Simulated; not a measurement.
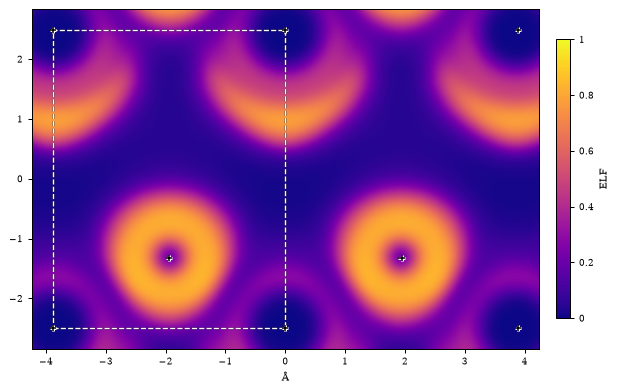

The electron localisation function on a plane through atoms (crosses mark nuclei in the plane).

The calculation used Kohn-Sham DFT of a periodic cell, PBEsol, built-in PAW.

Candidates:
A. SnO, a = 3.89 Å, b = 3.89 Å, c = 4.98 Å, α = 90.00°, β = 90.00°, γ = 90.00°. Space group P4/nmm; a cell that goes back to a database of computed crystals (as listed there, or changed since), not necessarily the ambient phase; not relaxed (largest force 0.7 eV/Å); computed pressure about −5 GPa in this cell.
B. CrB2, a = 2.97 Å, b = 2.97 Å, c = 3.07 Å, α = 90.00°, β = 90.00°, γ = 120.00°. Space group P6/mmm; computed pressure about −11 GPa in this cell; spin-polarised.
C. TiSi, a = 3.76 Å, b = 3.58 Å, c = 4.28 Å, α = 90.00°, β = 90.00°, γ = 90.00°. Space group Amm2; a cell that goes back to a database of computed crystals (as listed there, or changed since), not necessarily the ambient phase.

Question: Which candidate gave the map?

Answer: Candidate A: SnO on the (100) plane of the conventional cell, which holds Sn and O. Sn–O (2.27 Å): the ELF peaks at about 0.85 in the valence shell of O, 0.6 Å from its nucleus, and is about 0.20 at the midpoint; no shared electron pair shows on this line.

Timing: 3 timed runs behind this (PBEsol single point; inputs of 2 to 4 atoms) took 2.4 to 3.9 s of wall time each, on 1 to 2 threads of Arm Neoverse V2 or Intel Xeon at 2.3 GHz. Launch command of the longest: `dft run input.yaml --threads 2 --pin off --max-ram 5632MiB --backend cpu --events-out ev --progress --plain --runs-dir out`. The hosts were shared, and the program was a development build.
